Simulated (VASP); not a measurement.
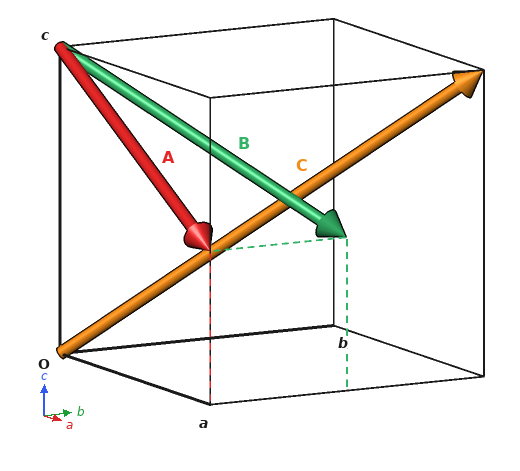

For LaBi, an entry of the Crystallography Open Database, as set up for an electronic-structure calculation: each arrow starts at a corner of the unit cell and ends on its surface; where a tip isn't a corner, dashed lines run from it parallel to the axes. The drawing is computed from the coordinates (standard cell, symmetry found to 0.002 Å).

a = 6.565 Å, b = 6.565 Å, c = 6.565 Å, α = 90.00°, β = 90.00°, γ = 90.00°.

Which lattice directions are drawn?

Answer. Arrow A runs from (0, 0, 1) to (1, 0, 1/2), so [2 0 −1]; Arrow B runs from (0, 0, 1) to (1, 1/2, 1/2), so [2 1 −1]; Arrow C runs from (0, 0, 0) to (1, 1, 1), so [1 1 1].

How long is the vector ua + vb + wc in each case, and what angles do the directions make?

Answer. A 14.680 Å; B 16.081 Å; C 11.371 Å. A–B: 24.1°. A–C: 75.0°. B–C: 61.9°.

In Fm-3m, No. 225, how many directions are equivalent to A (Laue class m-3m, both senses counted)?

Answer. 24.

Timing: the PBE single point behind this (2 atoms in its input) needed 32 s of wall time on one MPI rank of Intel Xeon Platinum 8488C (Sapphire Rapids). The command was `mpirun -np 1 vasp_std > vasp.out`. The host was shared with other jobs, which can slow a run.
